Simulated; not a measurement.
# Two runs on HfO2

System: HfO2 (P4₂/nmc, 6 atoms in the cell).
Method of run A: Kohn-Sham DFT of a periodic cell, PBE with D4, built-in PAW, no spin polarisation.

The structure derives from a Materials Project entry. Text and figures count atoms from 1; the logs count them from 0 in places.

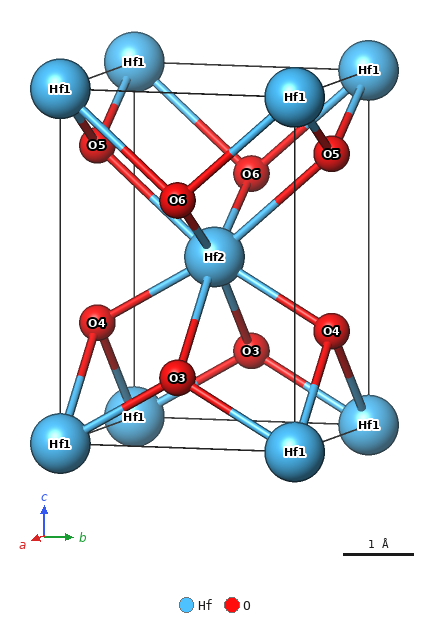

Figure 1. The starting structure (ball-and-stick view of the cell of the calculation, seen slightly off an axis; atoms are numbered from 1 in the order of the input). An atom can appear more than once, as a periodic image.

Input file, run A:
```yaml
crystal:
  lattice:
    - [3.55801933, 0.0, 0.0]
    - [0.0, 3.55801933, 0.0]
    - [0.0, 0.0, 5.17186121]
  atoms:
    - { symbol: Hf, position: [0.0, 0.0, 0.0] }
    - { symbol: Hf, position: [0.5, 0.5, 0.5] }
    - { symbol: O, position: [0.0, 0.5, 0.19720788] }
    - { symbol: O, position: [0.5, 0.0, 0.30279212] }
    - { symbol: O, position: [0.5, 0.0, 0.80279212] }
    - { symbol: O, position: [0.0, 0.5, 0.69720788] }
hamiltonian:
  xc: pbe
  pseudopotentials: { kind: paw }
  dispersion: d4
kpoints:
  mp_grid: { grid: [8, 8, 5] }
scf:
  occupations: { method: fermi_dirac, width: 0.05 }
output:
  forces: true
  stress: true
  write_density: true
  write_potential: true
  elf: true
  volumetric_format: npy
relax:
  f_tol: 0.01
  max_steps: 40
  cell: { stress_tol: 0.05 }
```

Command:
```bash
dft run input.yaml --threads 2 --pin off --max-ram 5632MiB --backend cpu --events-out ev --progress --plain --runs-dir out
```

Hardware: 2 threads of Intel Xeon (Sapphire Rapids), 16 GiB of memory available, shared host.

Output, shortened to warnings, some set-up lines, iterations and results (run A):
```
Basis set: ecut = 420 eV, 1277 PW (Γ), exchange–correlation on 48×48×72 points (8 copies of the dense FFT grid, shifted against one another)
Symmetry: 16 space group operations
k-points: 45 of 320
Initial density: superposition of atomic densities (neutral atoms: chi_scale 0, normalization atom), corrected by the library's trained network
[...]
SCF iter   1: F=—  HF=-33724.132743 eV  |F-HF|=—  |Δ(HF+E_count)|=         —  Δρ=3.41e-3  dr2=1.98e-3  ethr=1.77e-3  ⟨swp⟩=5.9  Hψ=6698  notcnv=0
SCF iter   2: F=—  HF=-33724.133821 eV  |F-HF|=—  |Δ(HF+E_count)|=   1.08e-3  Δρ=1.84e-3  dr2=7.28e-4  ethr=2.61e-6  ⟨swp⟩=2.5  Hψ=4258  notcnv=0
SCF iter   3: F=—  HF=-33724.134272 eV  |F-HF|=—  |Δ(HF+E_count)|=   4.51e-4  Δρ=4.79e-4  dr2=1.26e-4  ethr=9.58e-7  ⟨swp⟩=2.0  Hψ=3259  notcnv=0
SCF iter   4: F=—  HF=-33724.134246 eV  |F-HF|=—  |Δ(HF+E_count)|=   2.60e-5  Δρ=1.67e-4  dr2=1.75e-5  ethr=1.66e-7  ⟨swp⟩=2.0  Hψ=3259  notcnv=0
SCF iter   5: F=—  HF=-33724.134067 eV  |F-HF|=—  |Δ(HF+E_count)|=   1.80e-4  Δρ=8.10e-5  dr2=4.49e-6  ethr=2.30e-8  ⟨swp⟩=2.1  Hψ=3171  notcnv=0
[... 59 lines ...]
SCF iter   4: F=—  HF=-33724.169389 eV  |F-HF|=—  |Δ(HF+E_count)|=   2.63e-8  Δρ=1.76e-6  dr2=1.69e-9  ethr=3.00e-11  ⟨swp⟩=2.4  Hψ=3444  notcnv=0
SCF iter   5: F=—  HF=-33724.169389 eV  |F-HF|=—  |Δ(HF+E_count)|=   2.04e-9  Δρ=1.14e-6  dr2=8.59e-10  ethr=2.22e-12  ⟨swp⟩=2.0  Hψ=3780  notcnv=0
SCF iter   6: F=-33724.169389 eV  HF=-33724.169389 eV  |F-HF|=7.28e-12  |Δ(HF+E_count)|=  1.75e-10  Δρ=1.86e-7  dr2=2.81e-11  ethr=1.00e-12  ⟨swp⟩=5.4  Hψ=12037  notcnv=0
SCF 9 converged in 6 iterations: F = -33724.169389 eV  dr2 = 2.81e-11
relax step   9: F+E_penalty+E_count = -33724.16938873 eV  Δ(F+E_penalty+E_count) = -4.188e-4 eV  max|allowed force component| = 5.338e-5 eV/Å  Δτ_max = 0.0000 Å  P = +0.017 …
basis re-selected at this cell: Δ(F+E_penalty+E_count) = -4.188e-4 eV, ΔP = +0.004 GPa vs the last step (what re-selecting the basis moved, of the pressure what is left beyond the Pulay correction that the steps carried, after the strain that the cell walked since its last selection, with what the …
SCF converged after 6 iterations
Free energy (F): -33724.169389 eV
Harris-Foulkes:  -33724.169389 eV  (|F-HF|=7.28e-12)
Internal energy: -33724.169389 eV  (E = F + TS)
E sigma→0 (E₀):  -33724.169389 eV
Fermi energy:    17.082177 eV
--- Per-component energies (eV) ---
  E_band       = 55.790378
  E_kinetic    = 1544.317977
  E_local      = -11742.924295  (includes V_loc(G=0)·N_el)
  E_nonlocal   = -2294.032333
  E_hartree    = 5375.060756
  E_xc         = -895.728900
  E_vxc        = -909.846463  (∫ρ·V_xc dr)
  E_paw        = -14486.385894  (= ΣΔE_a)
  E_vpaw       = 2708.143524  (= ΣTr[D̂ρ^β])
  E_aug_tail   = 0.010104  (compensation charges beyond the density's cutoff)
  E_ewald      = -11223.347439
  E_disp       = -1.139365  (pairwise vdW)
  E_smearing   = -0.000000  (= −TS)
  E_closure    = -0.000000  (closes the sum)
  Σ components = -33724.169389   (vs F -33724.169389, Δ=0.00e0)
--- Forces (eV/Å), atoms counted from 1 ---
  atom   1  Hf     0.00000000     0.00000000     0.00000000
  atom   2  Hf     0.00000000     0.00000000     0.00000000
  atom   3  O      0.00000000     0.00000000    -0.00005338
  atom   4  O      0.00000000     0.00000000     0.00005338
  atom   5  O      0.00000000     0.00000000     0.00005338
  atom   6  O      0.00000000     0.00000000    -0.00005338
  max |Σ_I F_I| component: 0.00e0 eV/Å
--- Stress (GPa, compression-positive) ---
        0.015893       0.000000       0.000000
        0.000000       0.015893       0.000000
        0.000000       0.000000       0.017719
  P = ⅓ Tr σ = 0.0165 GPa (0.165 kbar)
--- Relaxed structure (7 steps of the walk, 6 accepted, 2 SCFs on fresh bases) ---
  F+E_penalty+E_count = -33724.16938873 eV   max|allowed force component| = 5.338e-5 eV/Å   (the final SCF, on the basis selected at the relaxed cell)
  cell:  # Å, volume = 67.2838 Å³
    - [3.589050575676723, 1.9965464925150088e-35, 0.0]
    - [1.9965464925150088e-35, 3.589050575676723, 0.0]
    - [0.0, 0.0, 5.22337705544925]
  atoms:
[...]
```

Run B used a changed input.

The two runs side by side:

| quantity | run A | run B |
| --- | --- | --- |
| outcome | converged | converged |
| free energy per atom (eV) | −5620.6949 | −5575.1618 |
| gap on the mesh (eV) | 4.69 | 4.58 |
| pressure (GPa) | 0.02 | 0.00 |
| volume per atom (Å³) | 11.21 | 10.86 |
| largest force (eV/Å) | 0.000 | 0.000 |
| SCF iterations | 51 | 47 |
| irreducible k-points | 45 | 45 |
| wall time (shared host) | 21 s | 18 s |

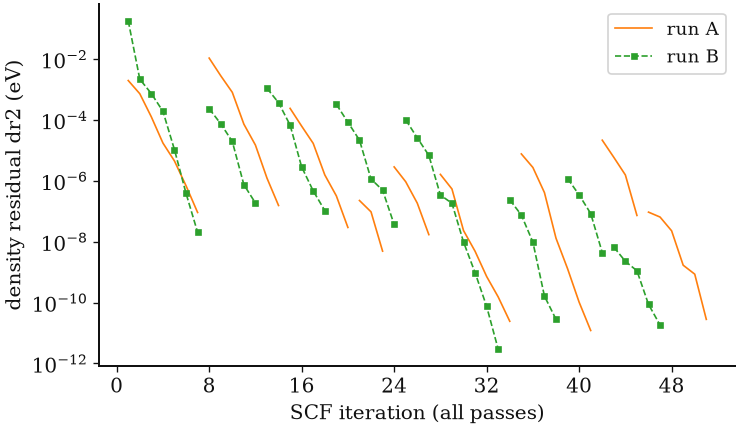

Figure 2. Convergence of the two runs: density residual dr2 against the SCF iteration. A break in a curve parts two SCF passes. Run A takes 51 iterations in all, and run B takes 47.

Which change of the input explains these differences?

The change (lines with − go, lines with + come):
```diff
-  xc: pbe
+  xc: pbesol
```

The total energies belong to different methods, so their difference says nothing on which is more stable or more accurate. The gap on the mesh goes from 4.69 to 4.58 eV. The volume per atom goes from 11.21 to 10.86 Å³. The functional changes from PBE to PBEsol. The SCF takes 47 iterations over all geometry steps against 51.

Output, shortened to warnings, some set-up lines, iterations and results (run B):
```
Basis set: ecut = 420 eV, 1277 PW (Γ), exchange–correlation on 48×48×72 points (8 copies of the dense FFT grid, shifted against one another)
Symmetry: 16 space group operations
k-points: 45 of 320
Initial density: superposition of atomic densities (neutral atoms: chi_scale 0, normalization atom), corrected by the library's trained network
[...]
SCF iter   1: F=—  HF=-33451.013604 eV  |F-HF|=—  |Δ(HF+E_count)|=         —  Δρ=1.87e-2  dr2=1.82e-1  ethr=1.77e-3  ⟨swp⟩=5.9  Hψ=6724  notcnv=0
SCF iter   2: F=—  HF=-33450.966597 eV  |F-HF|=—  |Δ(HF+E_count)|=   4.70e-2  Δρ=3.18e-3  dr2=2.19e-3  ethr=2.40e-4  ⟨swp⟩=2.0  Hψ=3858  notcnv=0  defer=163
SCF iter   3: F=—  HF=-33450.966683 eV  |F-HF|=—  |Δ(HF+E_count)|=   8.66e-5  Δρ=1.66e-3  dr2=7.36e-4  ethr=2.88e-6  ⟨swp⟩=2.0  Hψ=3019  notcnv=0  defer=163
SCF iter   4: F=—  HF=-33450.966935 eV  |F-HF|=—  |Δ(HF+E_count)|=   2.52e-4  Δρ=7.36e-4  dr2=1.93e-4  ethr=9.69e-7  ⟨swp⟩=2.0  Hψ=3125  notcnv=0  defer=163
SCF iter   5: F=—  HF=-33450.966810 eV  |F-HF|=—  |Δ(HF+E_count)|=   1.25e-4  Δρ=1.55e-4  dr2=1.05e-5  ethr=2.53e-7  ⟨swp⟩=2.2  Hψ=3327  notcnv=0  defer=163
[... 53 lines ...]
SCF iter   3: F=—  HF=-33450.970867 eV  |F-HF|=—  |Δ(HF+E_count)|=  7.28e-10  Δρ=1.34e-6  dr2=1.11e-9  ethr=2.99e-12  ⟨swp⟩=2.0  Hψ=2711  notcnv=0
SCF iter   4: F=—  HF=-33450.970867 eV  |F-HF|=—  |Δ(HF+E_count)|=  7.13e-10  Δρ=5.00e-7  dr2=8.76e-11  ethr=1.45e-12  ⟨swp⟩=2.0  Hψ=2658  notcnv=0
SCF iter   5: F=-33450.970867 eV  HF=-33450.970867 eV  |F-HF|=1.46e-11  |Δ(HF+E_count)|=  4.37e-11  Δρ=2.63e-7  dr2=1.83e-11  ethr=1.00e-12  ⟨swp⟩=6.2  Hψ=9747  notcnv=0
SCF 8 converged in 5 iterations: F = -33450.970867 eV  dr2 = 1.83e-11
relax step   8: F+E_penalty+E_count = -33450.97086716 eV  Δ(F+E_penalty+E_count) = +5.722e-5 eV  max|allowed force component| = 3.159e-5 eV/Å  Δτ_max = 0.0000 Å  P = -0.002 …
basis re-selected at this cell: Δ(F+E_penalty+E_count) = +5.722e-5 eV, ΔP = -0.001 GPa vs the last step (what re-selecting the basis moved, of the pressure what is left beyond the Pulay correction that the steps carried, after the strain that the cell walked since its last selection, with what the …
SCF converged after 5 iterations
Free energy (F): -33450.970867 eV
Harris-Foulkes:  -33450.970867 eV  (|F-HF|=1.46e-11)
Internal energy: -33450.970867 eV  (E = F + TS)
E sigma→0 (E₀):  -33450.970867 eV
Fermi energy:    17.540977 eV
--- Per-component energies (eV) ---
  E_band       = 98.122140
  E_kinetic    = 1545.356503
  E_local      = -11548.077036  (includes V_loc(G=0)·N_el)
  E_nonlocal   = -2280.993463
  E_hartree    = 5294.291029
  E_xc         = -887.746922
  E_vxc        = -907.369642  (∫ρ·V_xc dr)
  E_paw        = -14223.274351  (= ΣΔE_a)
  E_vpaw       = 2700.613983  (= ΣTr[D̂ρ^β])
  E_aug_tail   = 0.010022  (compensation charges beyond the density's cutoff)
  E_ewald      = -11352.509488
  E_disp       = -0.670498  (pairwise vdW)
  E_core_change = 2.643335  (= ΣΔE_core)
  E_smearing   = -0.000000  (= −TS)
  E_closure    = -0.000000  (closes the sum)
  Σ components = -33450.970867   (vs F -33450.970867, Δ=0.00e0)
--- Forces (eV/Å), atoms counted from 1 ---
  atom   1  Hf     0.00000000     0.00000000     0.00000000
  atom   2  Hf     0.00000000     0.00000000     0.00000000
  atom   3  O      0.00000000     0.00000000    -0.00003159
  atom   4  O      0.00000000     0.00000000     0.00003159
  atom   5  O      0.00000000     0.00000000     0.00003159
  atom   6  O      0.00000000     0.00000000    -0.00003159
  max |Σ_I F_I| component: 6.94e-18 eV/Å
--- Stress (GPa, compression-positive) ---
       -0.000955       0.000000       0.000000
        0.000000      -0.000955       0.000000
        0.000000       0.000000      -0.003279
  P = ⅓ Tr σ = -0.0017 GPa (-0.017 kbar)
--- Relaxed structure (6 steps of the walk, 5 accepted, 2 SCFs on fresh bases) ---
  F+E_penalty+E_count = -33450.97086716 eV   max|allowed force component| = 3.159e-5 eV/Å   (the final SCF, on the basis selected at the relaxed cell)
  cell:  # Å, volume = 65.1610 Å³
    - [3.5587381142768075, -4.283650686643428e-35, 0.0]
    - [-4.283650686643428e-35, 3.5587381142768075, 0.0]
    - [0.0, 0.0, 5.145123357984861]
  atoms:
[...]
```

For both runs: Spin–orbit coupling is left out, which matters for Hf.
